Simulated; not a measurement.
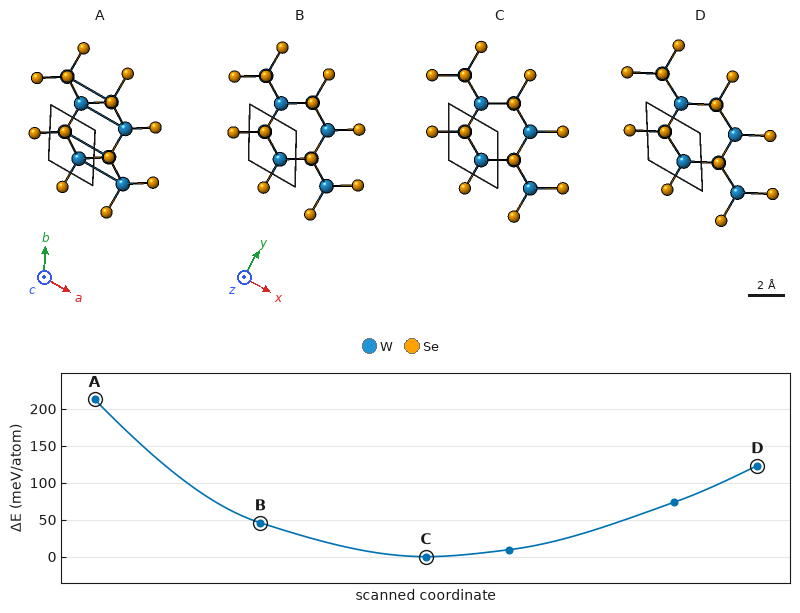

Frames of a one-coordinate scan of crystalline WSe2 (P6_3/mmc). x, y and z are the Cartesian axes of the input. Style: ball-and-stick. Shown: the cell of the calculation, repeated 2 × 2 × 1 with one cell outlined, along the c axis.

These are results of DFT PBEsol+D3(BJ), scalar-relativistic, plane waves, PAW, not measurements. Set-up: plane-wave cutoff 420 eV; k-point mesh 12 × 12 × 4; occupations gaussian; smearing width 0.05 eV; no spin polarisation. Energies (free energies at the smearing named) are counted from the relaxed crystal.

Q: Which coordinate changes from frame to frame?

A: The cell is strained along x alone, with the atoms kept at their fractional coordinates. In the frames the strain is −0.10 (A), −0.05 (B), 0.00 (C), 0.10 (D). Of the computed points the lowest is at the strain 0.00, 0.0 meV/atom. At the ends of the scan the energy is 212.7 meV/atom (−0.10) and 123.2 meV/atom (0.10). The distortion takes the space group from P6_3/mmc to Cmcm. At the strain −0.10 the cell of the drawing goes a 3.230 → 2.907 Å, b 3.230 → 3.153 Å, γ 120.0° → 117.5°.

Run times: 6 of the runs behind this (PBEsol+D3(BJ) single point; inputs of 6 atoms) needed 14 to 31 s of wall time each (median 27 s), on one thread of Intel Xeon Platinum 8488C (Sapphire Rapids). The hosts were shared, and the program was a development build.
